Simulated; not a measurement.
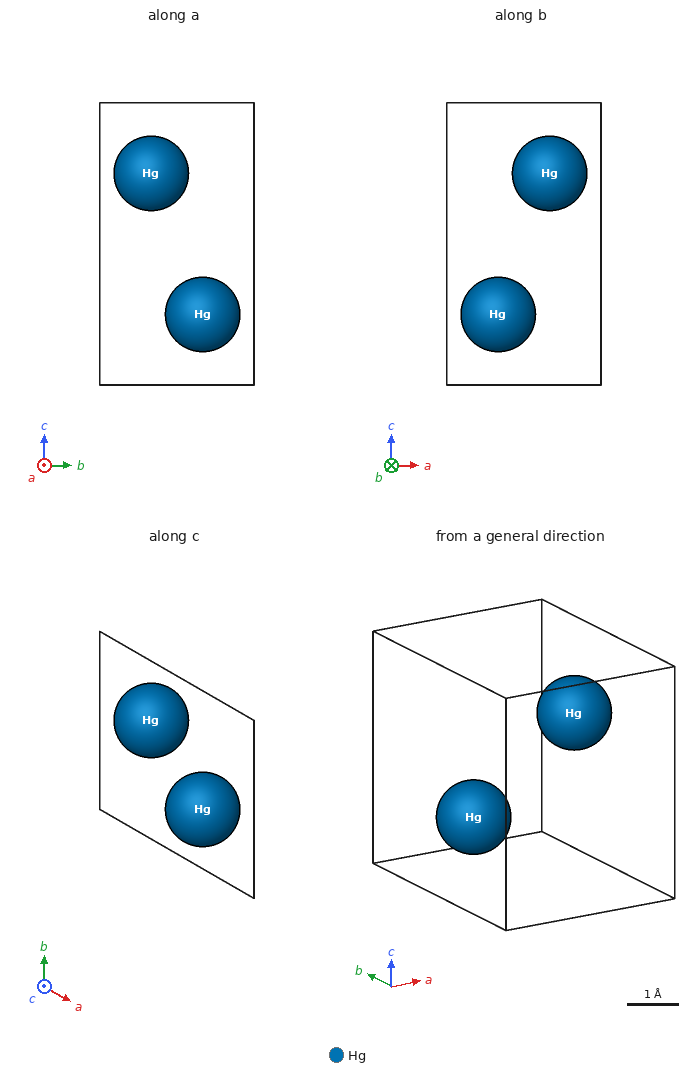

Spheres-only representation of a periodic structure, projected along the a axis, along the b axis, along the c axis and from a general direction. The conventional unit cell is drawn as a box.

### How many atoms count towards one cell?

2 (mercury), counting shared atoms by their share.

### Give the crystal system and centring.

Primitive hexagonal.

### What space-group symmetry does the structure have?

P6_3/mmc (No. 194), with Hg on 2c.

### What is the name of this structure type?

Hexagonal close-packed (Mg type).

The structure was taken from a structure listed in the Materials Project. Earlier steps of the study may have refined or changed the cell and positions. The program was used for an electronic-structure calculation on it.

The PBE single point behind this (2 atoms in its input) needed 2.9 s of wall time on one thread (processor not recorded). The program was a development build.
